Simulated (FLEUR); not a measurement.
# Zn: 5 runs along one coordinate

System: Zn (Fm-3m, 1 atom in the cell).
Method: Kohn-Sham DFT of a periodic cell, r2SCAN, all-electron, no spin polarisation (FLEUR MaX-R8.1 (later development tree)).

The 5 runs differ only in the geometry, by an even scaling of the cell at fixed fractional positions. The structure derives from a Materials Project entry.

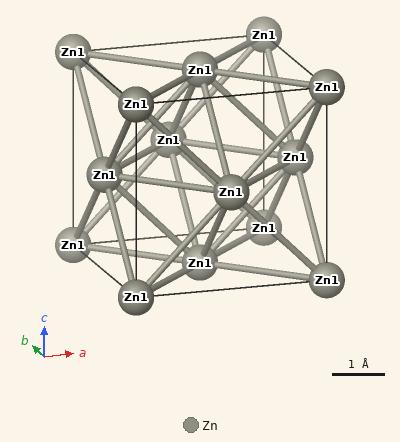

Figure 1. The structure of run 3 (ball-and-stick view of the cell 4 times as large as that of the calculation, set on its symmetry axes, seen slightly off an axis; atoms are numbered from 1 in the order of the input).

## Input of run 3
```
<?xml version="1.0" encoding="UTF-8" standalone="no"?>
<fleurInput fleurInputVersion="0.39">
   <comment>
      Zn                                                                                                  
   </comment>
   <calculationSetup>
      <cutoffs Kmax="4.12" Gmax="12.8" GmaxXC="12.8" numbands="0"/>
      <scfLoop itmax="80" minDistance="0.0001" maxIterBroyd="30" imix="Anderson" alpha="0.05" precondParam="0.0" spinf="2.0" sdNocoIR="T"/>
      <coreElectrons ctail="F" frcor="F" kcrel="0" coretail_lmax="0"/>
      <xcFunctional name="LibXC" relativisticCorrections="F">
         <LibXCName exchange="mgga_x_r2scan" correlation="mgga_c_r2scan"/>
         <AuxGGA exchange="117" correlation="130"/>
      </xcFunctional>
      <magnetism jspins="1"/>
      <soc l_soc="F" theta="0.0" phi="0.0" spav="F"/>
      <expertModes spex="0" secvar="F"/>
      <geometryOptimization l_f="F" forcealpha="1.0" forcemix="BFGS" epsdisp="0.00001" epsforce="0.00001"/>
      <ldaU l_linMix="F" mixParam="0.05" spinf="1.0"/>
   </calculationSetup>
   <cell>
      <bzIntegration valenceElectrons="20.0" mode="hist" fermiSmearingEnergy="0.00183747">
         <kPointListSelection listName="default-1"/>
         <!-- k-points included here -->
         <xi:include xmlns:xi="http://www.w3.org/2001/XInclude" href="kpts.xml"> </xi:include>
      </bzIntegration>
      <!-- symmetry operations included here -->
      <xi:include xmlns:xi="http://www.w3.org/2001/XInclude" href="sym.xml"> </xi:include>
      <bulkLattice scale="1.0000000000">
         <bravaisMatrix>
            <row-1>    0.0000000000000000     3.7128885361870894     3.7128885361870894</row-1>
            <row-2>    3.7128885361870894     0.0000000000000000     3.7128885361870894</row-2>
            <row-3>    3.7128885361870894     3.7128885361870894     0.0000000000000000</row-3>
         </bravaisMatrix>
      </bulkLattice>
   </cell>
   <atomSpecies>
      <species name="Zinc (Zn)" element="Zn" atomicNumber="30">
         <mtSphere radius="2.38" gridPoints="803" logIncrement="0.015"/>
         <atomicCutoffs lmax="10" lnonsphr="10"/>
         <electronConfig flipSpins="F">
            <coreConfig>(1s1/2) (2s1/2) (2p1/2) (2p3/2)</coreConfig>
            <valenceConfig>(3s1/2) (3p1/2) (3p3/2) (4s1/2) (3d3/2) (3d5/2)</valenceConfig>
         </electronConfig>
         <energyParameters s="4" p="4" d="3" f="4"/>
         <lo type="SCLO" l="0" n="3" eDeriv="0"/>
         <lo type="SCLO" l="1" n="3" eDeriv="0"/>
         <lo type="SCLO" l="1" n="3" eDeriv="1"/>
         <lo type="HELO" l="2" n="4" eDeriv="0"/>
         <lo type="HELO" l="2" n="4" eDeriv="1"/>
         <lo type="SCLO" l="3" n="4" eDeriv="2"/>
      </species>
   </atomSpecies>
   <atomGroups>
      <atomGroup species="Zinc (Zn)">
         <relPos label="                   1">.0000000000 .0000000000 .0000000000</relPos>
         <force calculate="T" relaxXYZ="TTT"/>
      </atomGroup>
   </atomGroups>
   <output dos="F" band="F" slice="F">
      <checks vchk="F" cdinf="F"/>
      <bandDOS minEnergy="-.5*Htr" maxEnergy="0.5*Htr" sigma="0.015" storeEVData="T"/>
      <vacuumDOS vacdos="F" integ="F" star="F" nstars="0" locx1="0.0" locy1="0.0" locx2="0.0" locy2="0.0" nstm="0" tworkf="0.0"/>
      <unfoldingBand unfoldBand="F" supercellX="1" supercellY="1" supercellZ="1"/>
      <plotting iplot="0" polar="F">
         <plot TwoD="T" vec1="  1.0  0.0  0.0" vec2="  0.0  1.0  0.0" vec3="  0.0  0.0  1.0" zero="  0.0  0.0  0.0" file="plot"/>
      </plotting>
      <chargeDensitySlicing numkpt="0" minEigenval="0.0" maxEigenval="0.0" nnne="0" pallst="F"/>
      <specialOutput eonly="F"/>
      <moessbauerParams electricFieldGradient="T" isomerShift="T" coreHyperfine="T" valenceHyperfine="T"/>
      <magneticCircularDichroism mcd="F" energyLo="-10.0" energyUp="0.0"/>
   </output>
  <!-- We include the file relax.xml here to enable relaxations (see documentation) -->
  <xi:include xmlns:xi="http://www.w3.org/2001/XInclude" href="relax.xml"> <xi:fallback/> </xi:include>
</fleurInput>
```

Command:
```bash
inpgen -f crystal.txt -profile fastHighL; fleur_MPI
```

Lattice vectors (Å) and fractional positions of run 3:
```
   0.000000    1.964776    1.964776
   1.964776    0.000000    1.964776
   1.964776    1.964776    0.000000
Zn  0.000000  0.000000  0.000000
```

Run 4 has the same physical settings and fractional positions; its lattice vectors (Å) are:
```
   0.000000    1.990631    1.990631
   1.990631    0.000000    1.990631
   1.990631    1.990631    0.000000
```

## Results, with one run withheld

```csv
run,volume per atom (Å³),"free energy per atom, from the lowest run given (meV)"
1,14.259,0.00
2,14.563,1.92
3,15.169,14.18
4,15.776,?
5,16.080,49.17
```

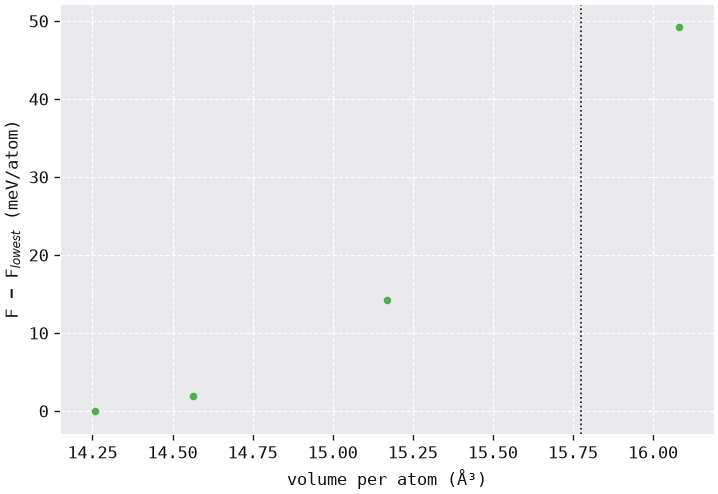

Figure 2. Free energy per atom of the runs given; the dotted line marks run 4.

Estimate the energy of run 4 from the others.

A quadratic polynomial in V^(−2/3) (the Birch–Murnaghan form), fitted to the 4 runs given, misses them by at most 0.05 meV per atom. With x = V^(−2/3) − 0.16448 Å⁻², it reads F = 9.5323 − 3231.8 x + 2.7223e+05 x² (meV per atom). At run 4 it gives 35.56 meV per atom, and the run itself gives 35.65. The fit has no minimum inside this range.

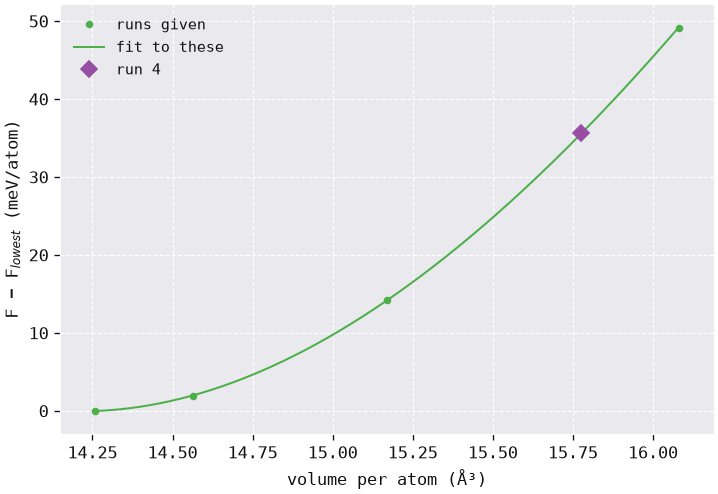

Figure 3. The fit and the withheld run.

## End of the output (run 4)
```
[...]
The functional 'Perdew, Burke & Ernzerhof' is a correlation functional, it belongs to the 'GGA' family and is defined in the reference(s):
[1] J. P. Perdew, K. Burke, and M. Ernzerhof.,  Phys. Rev. Lett. 77, 3865 (1996)
[2] J. P. Perdew, K. Burke, and M. Ernzerhof.,  Phys. Rev. Lett. 78, 1396 (1997)
 Using same functional for VXC and EXC

 Iteration:    11   Distance:       0.00345926 me/bohr^3
The functional 'Hammer, Hansen, and Norskov' is an exchange functional, it belongs to the 'GGA' family and is defined in the reference(s):
[1] B. Hammer, L. B. Hansen, and J. K. Nørskov.,  Phys. Rev. B 59, 7413 (1999)
The functional 'Perdew, Burke & Ernzerhof' is a correlation functional, it belongs to the 'GGA' family and is defined in the reference(s):
[1] J. P. Perdew, K. Burke, and M. Ernzerhof.,  Phys. Rev. Lett. 77, 3865 (1996)
[2] J. P. Perdew, K. Burke, and M. Ernzerhof.,  Phys. Rev. Lett. 78, 1396 (1997)
 Using same functional for VXC and EXC

 Iteration:    12   Distance:       0.00043687 me/bohr^3
The functional 'Hammer, Hansen, and Norskov' is an exchange functional, it belongs to the 'GGA' family and is defined in the reference(s):
[1] B. Hammer, L. B. Hansen, and J. K. Nørskov.,  Phys. Rev. B 59, 7413 (1999)
The functional 'Perdew, Burke & Ernzerhof' is a correlation functional, it belongs to the 'GGA' family and is defined in the reference(s):
[1] J. P. Perdew, K. Burke, and M. Ernzerhof.,  Phys. Rev. Lett. 77, 3865 (1996)
[2] J. P. Perdew, K. Burke, and M. Ernzerhof.,  Phys. Rev. Lett. 78, 1396 (1997)
 Using same functional for VXC and EXC

 Iteration:    13   Distance:       0.00051044 me/bohr^3
The functional 'Hammer, Hansen, and Norskov' is an exchange functional, it belongs to the 'GGA' family and is defined in the reference(s):
[1] B. Hammer, L. B. Hansen, and J. K. Nørskov.,  Phys. Rev. B 59, 7413 (1999)
The functional 'Perdew, Burke & Ernzerhof' is a correlation functional, it belongs to the 'GGA' family and is defined in the reference(s):
[1] J. P. Perdew, K. Burke, and M. Ernzerhof.,  Phys. Rev. Lett. 77, 3865 (1996)
[2] J. P. Perdew, K. Burke, and M. Ernzerhof.,  Phys. Rev. Lett. 78, 1396 (1997)
 Using same functional for VXC and EXC

 Iteration:    14   Distance:       0.00006542 me/bohr^3

 ********************************************************************
 Run finished successfully
 Stop message:
   all done
 ********************************************************************
```

Timing: 5 timed runs behind this (r2SCAN equation of state) took 15 to 20 s of wall time each (median 18 s), on one thread of Arm Neoverse V2. The hosts were shared with other jobs.
